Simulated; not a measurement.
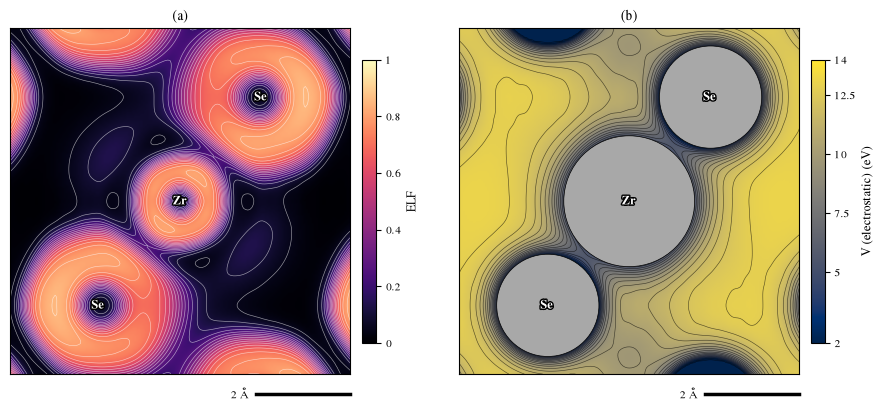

*ZrSe$_{2}$. (a) electron localisation function; (b) electrostatic potential energy of an electron on the (110) plane of the conventional cell. Grey discs cover the atomic cores in the potential map.*

Space group P-3m1; not relaxed (largest force 1.3 eV/Å); computed pressure about −8 GPa in this cell; PAW files of the earlier set (soft_1).

Level of theory: DFT PBE+D3(BJ), scalar-relativistic, plane waves, PAW.

> Describe what can be read from this map.

- The section cuts through Zr and Se sites.
- Zr–Se (2.79 Å): the ELF is about 0.45 at the midpoint.
- The features right at Zr lie inside the PAW spheres, where the map follows smoothed inner orbitals and isn't to be read closely.
- Outside the cores the potential energy rises away from the atoms and is highest about 2.7 Å from the nearest atoms; its zero is arbitrary.

Cost: the PBE+D3(BJ) single point behind this (3 atoms in its input) took 19 s on one thread of Intel Xeon Platinum 8488C (Sapphire Rapids), with a peak memory of 0.62 GiB. The host was shared, and the program was a development build.
